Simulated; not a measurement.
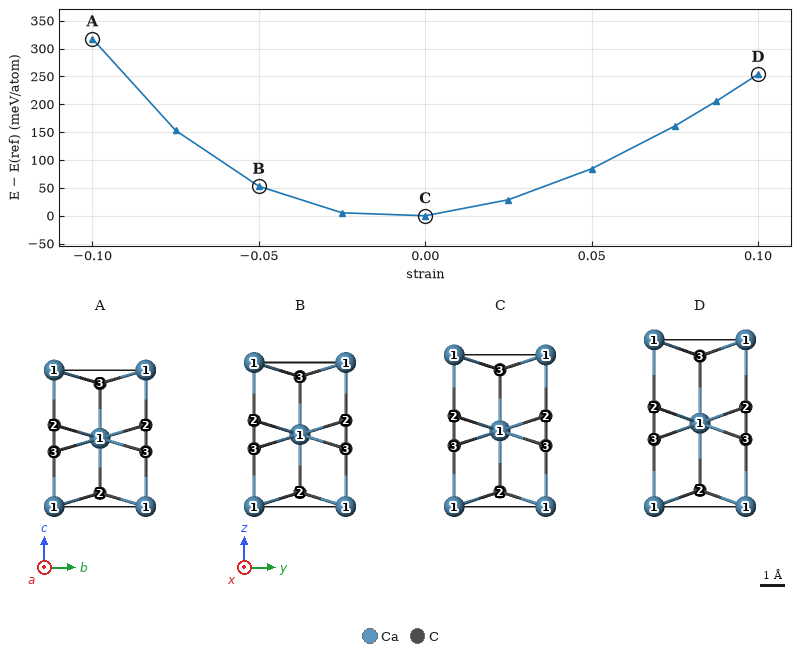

Energy scan for crystalline CaC₂ (I4/mmm), in which the cell is strained along z alone, with the atoms kept at their fractional coordinates. x, y and z are the Cartesian axes of the input. The lettered frames are marked on the plot. Style: ball-and-stick. Shown: the conventional cell (2 times the calculation's cell), along the a axis. Lengths and directions refer to the drawn axes.

Method: DFT LDA, scalar-relativistic, plane waves, PAW. Settings: plane-wave cutoff 420 eV; k-point mesh 10 × 10 × 10; occupations gaussian; smearing width 0.05 eV; no spin polarisation. Energies (free energies at the smearing named) are counted from the cell as listed in its source, which wasn't relaxed.

**Describe the profile.**

Of the computed points the lowest is at the strain 0.00, 0 meV/atom. The end points stand at 318 meV/atom (−0.10) and 254 meV/atom (0.10). The unrelaxed reference is under a pressure of −4.5 GPa, which tilts the curve. The distortion keeps the space group I4/mmm. At the strain −0.10 the cell of the drawing goes c 6.404 → 5.764 Å.

Run times: 10 of the runs behind this (LDA single point; inputs of 3 atoms) needed 3.1 to 4.5 s of wall time each (median 3.3 s), on one thread (processor not recorded). The program was a development build.
